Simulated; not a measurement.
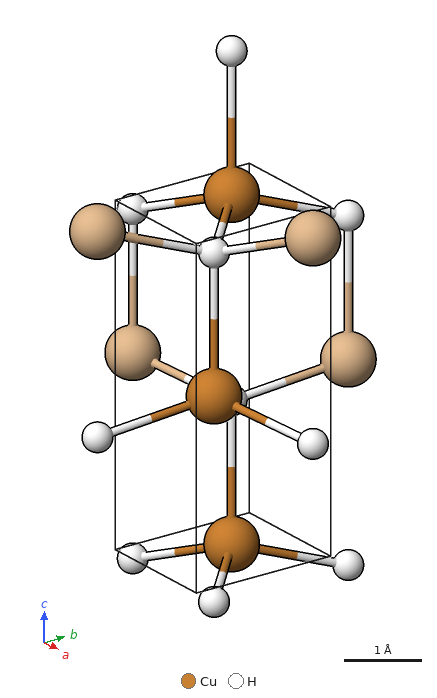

View slightly off an axis, drawn as a ball-and-stick model. Atoms at the boundary of the conventional unit cell (the box) are drawn once for each face, edge or corner they touch. Neighbours across the faces are drawn wherever a bond reaches them, in fainter colours.

The composition is CuH.

Q: Which known structure type is this?

A: Wurtzite.

Q: What are the neighbours of Cu?

A: Four H in a distorted tetrahedral arrangement at about 1.7 to 1.9 Å. Some metal-metal contacts may not be counted.

Q: Which atoms are bonded to H?

A: Each H has four Cu in a distorted tetrahedral arrangement at about 1.7 to 1.9 Å.

Q: How far does the bonding extend?

A: The bonds build a three-dimensional framework.

Its origin is a structure as deposited in the Crystallography Open Database. The cell was then strained or its atoms displaced on purpose. It was run through an electronic-structure code as a DFT input.

Time and hardware: the PBE single point behind this (4 atoms in its input) took 14 s on one thread (processor not recorded). The command was `dft run input.yaml --threads 1 --pin off --max-ram 1331MiB --backend cpu --events-out ev --progress --plain --runs-dir out`. The program was a development build.
